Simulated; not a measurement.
## Geometry relaxation of Ti

System: Ti (Fm-3m, 1 atom in the cell).
Method: DFT r2SCAN, scalar-relativistic, plane waves, PAW, no spin polarisation.

The structure derives from an entry of the Crystallography Open Database. Figures and captions count atoms from 1; the log counts them from 0 in places.

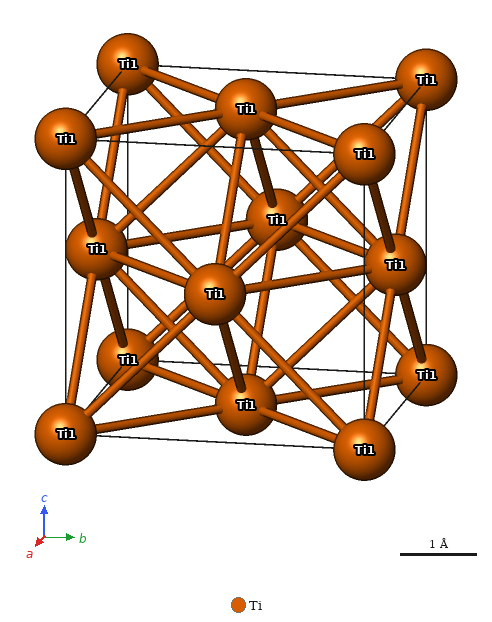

**Figure 1.** The input geometry (ball-and-stick view of the cell 4 times as large as that of the calculation, set on its symmetry axes, seen slightly off an axis; atoms are numbered from 1 in the order of the input). Near neighbours in the crystal (not all of them lie inside the picture): Ti has 12 Ti at 2.87 Å.

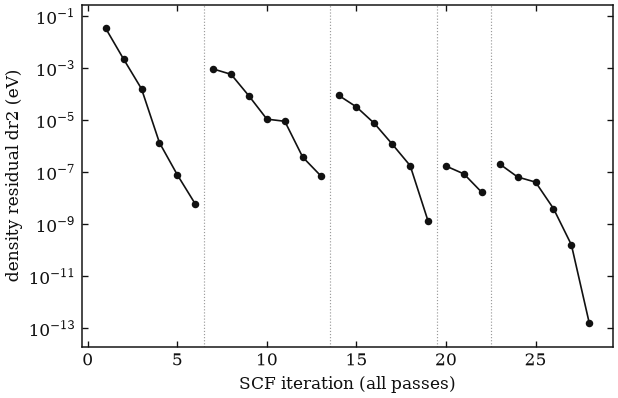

**Figure 2.** Convergence of the self-consistent field: density residual dr2 against the SCF iteration. The dotted lines part the SCF passes of the relaxation: geometry steps, rejected trials and re-solves on a re-selected basis. The 5 passes take 3 to 7 iterations each, 28 in all.

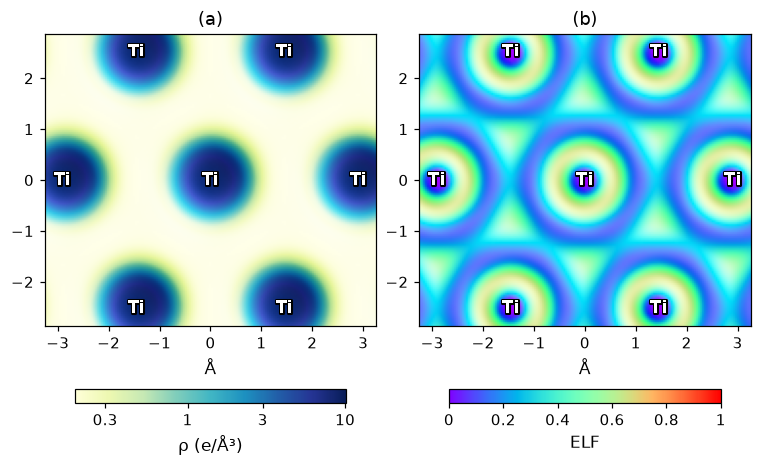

**Figure 3.** (a) valence pseudo-density; (b) electron localisation function on the (111) plane of the conventional cell. The plane passes through Ti nuclei. Ti–Ti (2.91 Å): ρ at the midpoint is about 0.19 e/Å³; the ELF is about 0.25 at the midpoint; no shared electron pair. Away from the nuclei the density in this plane falls to 0.19 e/Å³ at its lowest. The strong features right at Ti lie inside the PAW spheres (semicore, d or f shells) and say nothing about bonding. The plotted fields are those of the smooth pseudo-waves, so they aren't physical inside the PAW spheres.

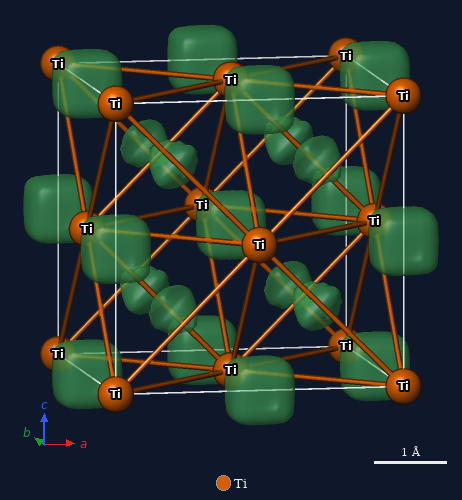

**Figure 4.** Isosurface of the electron localisation function at 0.6 (green), seen slightly off an axis. Core shells and regions of very low density are left out. Sticks mark near contacts. The outline is the cell set on symmetry axes. Profiles from the grid: Ti–Ti (2.91 Å): the ELF is about 0.25 at the midpoint (no shared electron pair).

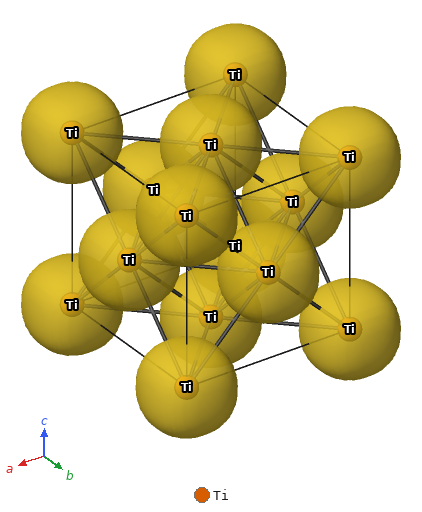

**Figure 5.** Isosurface of the valence pseudo-density at 0.3 e/Å³ (yellow), seen at an oblique angle. Sticks mark near contacts. The outline is the cell set on symmetry axes. At this value the density breaks into separate islands; it holds about 80 % of the electrons treated as valence (semicore included). It is pinched off along the Ti–Ti (2.91 Å) contacts. On the grid the lowest density along these lines, outside the cores, is 0.19 e/Å³ (Ti–Ti, 2.91 Å).

The input and output of the run follow.

**Input**
```yaml
crystal:
  lattice:
    - [0.0, 2.03, 2.03]
    - [2.03, 0.0, 2.03]
    - [2.03, 2.03, 0.0]
  atoms:
    - { symbol: Ti, position: [0.0, 0.0, 0.0] }
basis:
  ecutwfc: 500
kpoints:
  mp_grid: { grid: [18, 18, 18] }
hamiltonian:
  xc: r2scan
scf:
  occupations: { method: gaussian, width: 0.1 }
output:
  forces: true
  stress: true
  eigenvalues: true
  write_density: true
  write_potential: true
  elf: true
  volumetric_format: npy
relax:
  adjacent_minimum: "off"
  f_tol: 0.005
  max_steps: 80
  cell: { stress_tol: 0.05 }
```

Command:
```bash
dft run input.yaml --threads 2 --pin off --max-ram 6144MiB --backend cpu --events-out ev --progress --plain --runs-dir out
```

**What the program printed**
```
Engine: dft, x86_64-unknown-linux-gnu
Pseudopotentials: kind: paw
Pseudopotential: Ti, paw, valence charge 12, recommended cutoff 500 eV (meta_gga), Ti.paw
Functional definition: r2SCAN
  parameter k0 = 0.174
  parameter k1 = 0.065
  parameter a1 = 4.9479
  exchange = r2scan_x(k0 = k0, k1 = k1, a1 = a1)
  correlation = r2scan_c
Crystal: 1 atoms, lattice volume = 16.731 Å³
Basis set: ecut = 500 eV, 411 PW (Γ), exchange–correlation on 96×96×96 points (64 copies of the dense FFT grid, shifted against one another)
Bands: 10, of which v1, the nominal top of the filled ones, is band 6 counted from 1 (5 counted from 0)
Symmetry: 48 space group operations
Space group: Fm-3m (ITA 225), of the structure as read, at distance tolerance 2.6e-5 Å
k-points: 195 of 5832
Non-local potential: Ti, projectors of the file, l = 0: 3, l = 1: 2, l = 2: 3, l = 3: 1
PAW form: soft (Blöchl's): semilocal exchange-correlation on the pseudo side does not see the compensation charge
PAW frozen core: Ti, regenerated for the run's functional (the file was generated under x = pbe(κ = 0.804, μ = 0.2195149727645171), c = pbe(β = 0.06672455060314922))
PAW one-centre angular grid: Ti, 590 points (default); XC on 160 Gauss nodes
Initial density: superposition of atomic densities (neutral atoms: chi_scale 0, normalization atom), corrected by the library's trained network
Initial wavefunctions: pseudopotential atomic-orbital guess
Functional: x = r2scan, c = r2scan; τ floored in thin density (d = 2e-4 eV/Å³)
SCF iter   1: F=—  HF=-2504.270859 eV  |F-HF|=—  |Δ(HF+E_count)|=         —  Δρ=1.51e-2  dr2=3.47e-2  dr2_τ=9.07e-3  ethr=1.77e-3  ⟨swp⟩=4.4  Hψ=10572  notcnv=0
preconditioner: auto → none  [metal: Δε(μ)=0.010 eV  Ē_g=4.679 eV  σ=0.100 eV  W_gap=0.06  n_scr=0 (ndim 8)  ℏωp=18.2 eV  f_vac=0.000  D(μ)=1.41/eV (n_scr^D=14)]
SCF iter   2: F=—  HF=-2504.294019 eV  |F-HF|=—  |Δ(HF+E_count)|=   2.32e-2  Δρ=4.68e-3  dr2=2.28e-3  dr2_τ=7.69e-4  ethr=2.89e-4  ⟨swp⟩=2.8  Hψ=5279  notcnv=0  defer=11
SCF iter   3: F=—  HF=-2504.293716 eV  |F-HF|=—  |Δ(HF+E_count)|=   3.04e-4  Δρ=1.75e-3  dr2=1.64e-4  dr2_τ=6.90e-5  ethr=1.90e-5  ⟨swp⟩=3.0  Hψ=3817  notcnv=0  defer=11
SCF iter   4: F=—  HF=-2504.294158 eV  |F-HF|=—  |Δ(HF+E_count)|=   4.42e-4  Δρ=1.39e-4  dr2=1.40e-6  dr2_τ=4.31e-7  ethr=1.37e-6  ⟨swp⟩=2.0  Hψ=3088  notcnv=0  defer=11
SCF iter   5: F=—  HF=-2504.294163 eV  |F-HF|=—  |Δ(HF+E_count)|=   5.64e-6  Δρ=3.10e-5  dr2=8.08e-8  dr2_τ=9.08e-9  ethr=1.16e-8  ⟨swp⟩=2.3  Hψ=2901  notcnv=0  defer=11
SCF iter   6: F=-2504.294163 eV  HF=-2504.294163 eV  |F-HF|=1.24e-8  |Δ(HF+E_count)|=   1.33e-7  Δρ=7.87e-6  dr2=6.14e-9  dr2_τ=8.58e-10  ethr=6.73e-10  ⟨swp⟩=5.2  Hψ=9900  notcnv=0
SCF 1 converged in 6 iterations: F = -2504.294163 eV  dr2 = 6.14e-9
  greatest PAW one-centre occupation: 1.000 electrons in one spin orbital (limit 2), on the Ti atom at site 0 (counted from 0), in its partial waves of l = 1
relax step   1: F+E_penalty+E_count = -2504.29416329 eV  Δ(F+E_penalty+E_count) = +0.000e0 eV  max|allowed force component| = 0.000e0 eV/Å  Δτ_max = 0.0000 Å  P = +4.395 GPa  Ω = 16.731 Å³  (6 SCF iters, dr2 threshold 1.00e-7 eV, accepted)
Crystal: 1 atoms, lattice volume = 17.882 Å³
Basis set: ecut = 500 eV, 459 PW (Γ), exchange–correlation on 96×96×96 points (64 copies of the dense FFT grid, shifted against one another)
Initial density: handed on by an earlier stage of this run
Initial wavefunctions: those handed on with the density
iter 1 solved again at ethr=7.60e-6 eV; its pass at ethr=3.10e-3 eV (dr2=9.12e-4 eV) is discarded
SCF iter   1: F=—  HF=-2504.236341 eV  |F-HF|=—  |Δ(HF+E_count)|=         —  Δρ=2.50e-3  dr2=9.52e-4  dr2_τ=3.46e-2  ethr=7.60e-6  ⟨swp⟩=1.2  Hψ=13392  notcnv=0
preconditioner: auto → none  [metal: Δε(μ)=0.022 eV  Ē_g=4.228 eV  σ=0.100 eV  W_gap=0.12  n_scr=0 (ndim 8)  ℏωp=17.6 eV  f_vac=0.000  D(μ)=1.51/eV (n_scr^D=14)]
SCF iter   2: F=—  HF=-2504.296753 eV  |F-HF|=—  |Δ(HF+E_count)|=   6.04e-2  Δρ=2.21e-3  dr2=5.93e-4  dr2_τ=4.91e-5  ethr=7.60e-6  ⟨swp⟩=2.0  Hψ=3901  notcnv=0
SCF iter   3: F=—  HF=-2504.296649 eV  |F-HF|=—  |Δ(HF+E_count)|=   1.04e-4  Δρ=9.73e-4  dr2=8.72e-5  dr2_τ=7.11e-6  ethr=4.94e-6  ⟨swp⟩=2.4  Hψ=2646  notcnv=0
SCF iter   4: F=—  HF=-2504.296743 eV  |F-HF|=—  |Δ(HF+E_count)|=   9.44e-5  Δρ=2.95e-4  dr2=1.12e-5  dr2_τ=1.10e-6  ethr=7.27e-7  ⟨swp⟩=2.0  Hψ=2936  notcnv=0
SCF iter   5: F=—  HF=-2504.296760 eV  |F-HF|=—  |Δ(HF+E_count)|=   1.71e-5  Δρ=2.93e-4  dr2=9.27e-6  dr2_τ=4.68e-7  ethr=9.30e-8  ⟨swp⟩=2.9  Hψ=3141  notcnv=0
SCF iter   6: F=—  HF=-2504.296760 eV  |F-HF|=—  |Δ(HF+E_count)|=   4.70e-7  Δρ=5.72e-5  dr2=3.88e-7  dr2_τ=1.63e-8  ethr=7.72e-8  ⟨swp⟩=2.1  Hψ=3074  notcnv=0
SCF iter   7: F=-2504.296760 eV  HF=-2504.296760 eV  |F-HF|=2.91e-8  |Δ(HF+E_count)|=   6.75e-9  Δρ=2.56e-5  dr2=7.51e-8  dr2_τ=3.81e-9  ethr=8.33e-10  ⟨swp⟩=7.8  Hψ=11667  notcnv=0
SCF 2 converged in 7 iterations: F = -2504.296760 eV  dr2 = 7.51e-8
relax step   2: F+E_penalty+E_count = -2504.29675999 eV  Δ(F+E_penalty+E_count) = -2.597e-3 eV  max|allowed force component| = 0.000e0 eV/Å  Δτ_max = 0.0000 Å  P = -3.152 GPa  Ω = 17.882 Å³  energy of the carried Pulay correction = -5.958e-4 eV  (7 SCF iters, dr2 threshold 1.00e-7 eV, accepted)
Crystal: 1 atoms, lattice volume = 17.383 Å³
iter 1 solved again at ethr=7.52e-7 eV; its pass at ethr=3.10e-3 eV (dr2=9.02e-5 eV) is discarded
SCF iter   1: F=—  HF=-2504.289609 eV  |F-HF|=—  |Δ(HF+E_count)|=         —  Δρ=8.76e-4  dr2=9.25e-5  dr2_τ=5.96e-3  ethr=7.52e-7  ⟨swp⟩=2.0  Hψ=13802  notcnv=0
preconditioner: auto → none  [metal: Δε(μ)=0.017 eV  Ē_g=4.410 eV  σ=0.100 eV  W_gap=0.09  n_scr=0 (ndim 8)  ℏωp=17.8 eV  f_vac=0.000  D(μ)=1.49/eV (n_scr^D=14)]
SCF iter   2: F=—  HF=-2504.302202 eV  |F-HF|=—  |Δ(HF+E_count)|=   1.26e-2  Δρ=6.12e-4  dr2=3.30e-5  dr2_τ=4.28e-6  ethr=7.52e-7  ⟨swp⟩=2.9  Hψ=3370  notcnv=0
SCF iter   3: F=—  HF=-2504.302215 eV  |F-HF|=—  |Δ(HF+E_count)|=   1.37e-5  Δρ=3.05e-4  dr2=7.68e-6  dr2_τ=9.03e-7  ethr=2.75e-7  ⟨swp⟩=2.5  Hψ=2731  notcnv=0
SCF iter   4: F=—  HF=-2504.302230 eV  |F-HF|=—  |Δ(HF+E_count)|=   1.50e-5  Δρ=1.04e-4  dr2=1.22e-6  dr2_τ=1.18e-7  ethr=6.40e-8  ⟨swp⟩=2.0  Hψ=2924  notcnv=0
SCF iter   5: F=—  HF=-2504.302231 eV  |F-HF|=—  |Δ(HF+E_count)|=   9.80e-7  Δρ=4.35e-5  dr2=1.82e-7  dr2_τ=7.16e-9  ethr=1.02e-8  ⟨swp⟩=2.5  Hψ=2915  notcnv=0
SCF iter   6: F=-2504.302232 eV  HF=-2504.302232 eV  |F-HF|=1.65e-10  |Δ(HF+E_count)|=   9.42e-8  Δρ=2.86e-6  dr2=1.34e-9  dr2_τ=5.89e-11  ethr=8.33e-10  ⟨swp⟩=8.1  Hψ=11305  notcnv=0
SCF 3 converged in 6 iterations: F = -2504.302232 eV  dr2 = 1.34e-9
relax step   3: F+E_penalty+E_count = -2504.30223151 eV  Δ(F+E_penalty+E_count) = -5.472e-3 eV  max|allowed force component| = 0.000e0 eV/Å  Δτ_max = 0.0000 Å  P = -0.137 GPa  Ω = 17.383 Å³  energy of the carried Pulay correction = -3.454e-4 eV  (6 SCF iters, dr2 threshold 1.00e-7 eV, accepted)
Crystal: 1 atoms, lattice volume = 17.360 Å³
iter 1 solved again at ethr=9.68e-10 eV; its pass at ethr=3.10e-3 eV (dr2=1.16e-7 eV) is discarded
SCF iter   1: F=—  HF=-2504.302227 eV  |F-HF|=—  |Δ(HF+E_count)|=         —  Δρ=3.93e-5  dr2=1.76e-7  dr2_τ=1.23e-5  ethr=9.68e-10  ⟨swp⟩=2.0  Hψ=12805  notcnv=0
preconditioner: auto → none  [metal: Δε(μ)=0.017 eV  Ē_g=4.401 eV  σ=0.100 eV  W_gap=0.09  n_scr=0 (ndim 8)  ℏωp=17.8 eV  f_vac=0.000  D(μ)=1.48/eV (n_scr^D=14)]
SCF iter   2: F=—  HF=-2504.302252 eV  |F-HF|=—  |Δ(HF+E_count)|=   2.46e-5  Δρ=3.00e-5  dr2=8.77e-8  dr2_τ=8.83e-9  ethr=9.68e-10  ⟨swp⟩=3.0  Hψ=3371  notcnv=0
SCF iter   3: F=-2504.302252 eV  HF=-2504.302252 eV  |F-HF|=3.25e-8  |Δ(HF+E_count)|=   1.56e-8  Δρ=1.44e-5  dr2=1.71e-8  dr2_τ=1.81e-9  ethr=3.93e-10  ⟨swp⟩=7.6  Hψ=11094  notcnv=0
SCF 4 converged in 3 iterations: F = -2504.302252 eV  dr2 = 1.71e-8
relax step   4: F+E_penalty+E_count = -2504.30225200 eV  Δ(F+E_penalty+E_count) = -2.049e-5 eV  max|allowed force component| = 0.000e0 eV/Å  Δτ_max = 0.0000 Å  P = +0.006 GPa  Ω = 17.360 Å³  energy of the carried Pulay correction = -3.340e-4 eV  (3 SCF iters, dr2 threshold 4.72e-8 eV, accepted)
Initial wavefunctions: pseudopotential atomic-orbital guess (no wavefunctions were taken with the density)
iter 1 solved again at ethr=5.88e-9 eV; its pass at ethr=3.10e-3 eV (dr2=7.06e-7 eV) is discarded
SCF iter   1: F=—  HF=-2504.302617 eV  |F-HF|=—  |Δ(HF+E_count)|=         —  Δρ=1.23e-4  dr2=2.10e-7  dr2_τ=2.02e-6  ethr=5.88e-9  ⟨swp⟩=3.1  Hψ=15783  notcnv=0
preconditioner: auto → none  [metal: Δε(μ)=0.017 eV  Ē_g=4.400 eV  σ=0.100 eV  W_gap=0.09  n_scr=0 (ndim 8)  ℏωp=17.8 eV  f_vac=0.000  D(μ)=1.48/eV (n_scr^D=14)]
SCF iter   2: F=—  HF=-2504.302619 eV  |F-HF|=—  |Δ(HF+E_count)|=   2.24e-6  Δρ=6.21e-5  dr2=6.67e-8  dr2_τ=1.36e-7  ethr=1.75e-9  ⟨swp⟩=2.9  Hψ=3082  notcnv=0
SCF iter   3: F=—  HF=-2504.302620 eV  |F-HF|=—  |Δ(HF+E_count)|=   7.28e-7  Δρ=1.51e-5  dr2=4.24e-8  dr2_τ=1.44e-9  ethr=5.56e-10  ⟨swp⟩=2.9  Hψ=2914  notcnv=0
SCF iter   4: F=—  HF=-2504.302620 eV  |F-HF|=—  |Δ(HF+E_count)|=   1.07e-8  Δρ=4.56e-6  dr2=4.08e-9  dr2_τ=1.17e-10  ethr=3.54e-10  ⟨swp⟩=2.3  Hψ=2499  notcnv=0
SCF iter   5: F=—  HF=-2504.302620 eV  |F-HF|=—  |Δ(HF+E_count)|=  1.85e-10  Δρ=1.10e-6  dr2=1.65e-10  dr2_τ=1.76e-11  ethr=3.40e-11  ⟨swp⟩=2.8  Hψ=3085  notcnv=0
SCF iter   6: F=-2504.302620 eV  HF=-2504.302620 eV  |F-HF|=0.00e0  |Δ(HF+E_count)|=  8.19e-11  Δρ=4.00e-8  dr2=1.59e-13  dr2_τ=4.56e-14  ethr=1.00e-12  ⟨swp⟩=3.5  Hψ=8050  notcnv=0
SCF 5 converged in 6 iterations: F = -2504.302620 eV  dr2 = 1.59e-13
relax step   5: F+E_penalty+E_count = -2504.30261988 eV  Δ(F+E_penalty+E_count) = -3.679e-4 eV  max|allowed force component| = 0.000e0 eV/Å  Δτ_max = 0.0000 Å  P = +0.021 GPa  Ω = 17.360 Å³  stress off target by 2.10e-2 GPa  SCF on the basis re-selected at this cell (its energy is not comparable with the rows above)  (6 SCF iters)
basis re-selected at this cell: Δ(F+E_penalty+E_count) = -3.679e-4 eV, ΔP = +0.015 GPa vs the last step (what re-selecting the basis moved, of the pressure what is left beyond the Pulay correction that the steps carried, after the strain that the cell walked since its last selection, with what the two solves' SCF thresholds leave and, on support functions, any second-order correction that the steps lacked; it is no measure of the basis error at this ecutwfc). This SCF's stress stands 2.10e-2 GPa from its target on what of the cell is left free (relax.cell.stress_tol is 5.00e-2 GPa) and its largest allowed force component is 0.00e0 eV/Å (relax.f_tol is 5.00e-3 eV/Å): within both
SCF converged after 6 iterations
Free energy (F): -2504.302620 eV
Harris-Foulkes:  -2504.302620 eV  (|F-HF|=0.00e0)
Internal energy: -2504.295212 eV  (E = F + TS)
E sigma→0 (E₀):  -2504.298916 eV
Entropy (-TS):   -0.007408 eV (-7.408 meV/atom)
Fermi energy:    13.250611 eV
--- Per-component energies (eV) ---
  E_band       = -170.463414
  E_kinetic    = 272.446297
  E_local      = -809.017093  (includes V_loc(G=0)·N_el)
  E_nonlocal   = 7.302790
  E_hartree    = 331.198101
  E_xc         = -92.789437
  E_vxc        = -132.669449  (∫ρ·V_xc dr)
  E_paw        = -1056.706276  (= ΣΔE_a)
  E_vpaw       = -180.072438  (= ΣTr[D̂ρ^β])
  E_aug_tail   = 0.000089  (compensation charges beyond the density's cutoff)
  E_vtau       = 9.150174  (kinetic-family band-sum trace: ∫τ·v_τ [+ j·A + Jᵃ·Aᵃ] dr)
  E_ewald      = -1156.476225
  E_core_change = -0.253457  (= ΣΔE_core)
  E_smearing   = -0.007408  (= −TS)
  E_closure    = -0.000000  (closes the sum)
  Σ components = -2504.302620   (vs F -2504.302620, Δ=0.00e0)
--- Forces (eV/Å), atoms counted from 1 ---
  atom   1  Ti    -0.00000000    -0.00000000    -0.00000000
  max |Σ_I F_I| component: 3.29e-32 eV/Å
--- Stress (GPa, compression-positive) ---
        0.020957       0.000000       0.000000
        0.000000       0.020957       0.000000
        0.000000       0.000000       0.020957
  P = ⅓ Tr σ = 0.0210 GPa (0.210 kbar)
--- Band table (eV; the first three rows and the last of 195) ---
  k-point 0: bands = ["-45.8173", "-20.6092", "-20.6092", "-20.6092", "6.7549", "14.2475", "14.2475", "14.2475", "16.0507", "16.0507"]
  k-point 1: bands = ["-45.8134", "-20.6309", "-20.6118", "-20.6118", "6.8597", "14.1793", "14.2852", "14.2852", "16.0252", "16.0252"]
  k-point 2: bands = ["-45.8024", "-20.6935", "-20.6196", "-20.6196", "7.1674", "13.9924", "14.3843", "14.3843", "15.9666", "15.9666"]
  k-point 194: bands = ["-45.6471", "-21.0927", "-21.0220", "-20.8617", "11.6465", "12.5533", "13.1434", "15.6943", "17.3142", "21.3760"]
--- Relaxed structure (4 steps of the walk, 4 accepted, 1 SCFs on fresh bases) ---
  F+E_penalty+E_count = -2504.30261988 eV   max|allowed force component| = 0.000e0 eV/Å   (the final SCF, on the basis selected at the relaxed cell)
  cell:  # Å, volume = 17.3605 Å³
    - [-1.0549012411854152e-33, 2.0551516167165125, 2.0551516167165125]
    - [2.0551516167165125, 1.5206500910672782e-34, 2.0551516167165125]
    - [2.0551516167165125, 2.0551516167165125, 6.783214018792254e-34]
  atoms:
    - { symbol: Ti, position: [0.0, 0.0, 0.0] }
```

**Trajectory as extended XYZ (Å, eV, eV/Å), 5 frames, from step=1 to step=5**
```
1
Lattice="0.0000 2.0300 2.0300 2.0300 0.0000 2.0300 2.0300 2.0300 0.0000" Properties=species:S:1:pos:R:3:forces:R:3 step=1 energy=-2504.29416 pressure_GPa=4.40
Ti    0.0000    0.0000    0.0000    0.0000   0.0000   0.0000
1
Lattice="0.0000 2.0755 2.0755 2.0755 0.0000 2.0755 2.0755 2.0755 0.0000" Properties=species:S:1:pos:R:3:forces:R:3 step=2 energy=-2504.29676 pressure_GPa=-3.15
Ti    0.0000    0.0000    0.0000    0.0000   0.0000   0.0000
1
Lattice="0.0000 2.0560 2.0560 2.0560 0.0000 2.0560 2.0560 2.0560 0.0000" Properties=species:S:1:pos:R:3:forces:R:3 step=3 energy=-2504.30223 pressure_GPa=-0.14
Ti    0.0000    0.0000    0.0000    0.0000   0.0000   0.0000
1
Lattice="0.0000 2.0552 2.0552 2.0552 0.0000 2.0552 2.0552 2.0552 0.0000" Properties=species:S:1:pos:R:3:forces:R:3 step=4 energy=-2504.30225 pressure_GPa=0.01
Ti    0.0000    0.0000    0.0000    0.0000   0.0000   0.0000
1
Lattice="0.0000 2.0552 2.0552 2.0552 0.0000 2.0552 2.0552 2.0552 0.0000" Properties=species:S:1:pos:R:3:forces:R:3 step=5 energy=-2504.30262 pressure_GPa=0.02
Ti    0.0000    0.0000    0.0000    0.0000   0.0000   0.0000
```

**Key numbers**

```tsv
quantity	value
outcome	converged
space group (tolerance 0.01 Å)	Fm-3m (225)
electrons treated	12
free energy	−2504.3026 eV
Fermi energy	13.251 eV
gap on the k-point mesh	none (metallic)
pressure	0.02 GPa
final volume	17.36 Å³
largest force (length of the vector) at the end	under 0.001 eV/Å
final cell	a = 2.906 Å, b = 2.906 Å, c = 2.906 Å, α = 60.00°, β = 60.00°, γ = 60.00°
hardware	2 threads of an x86-64 CPU, shared host
wall time	6.4 s (CPU time 12 s)
peak memory	0.44 GiB
```
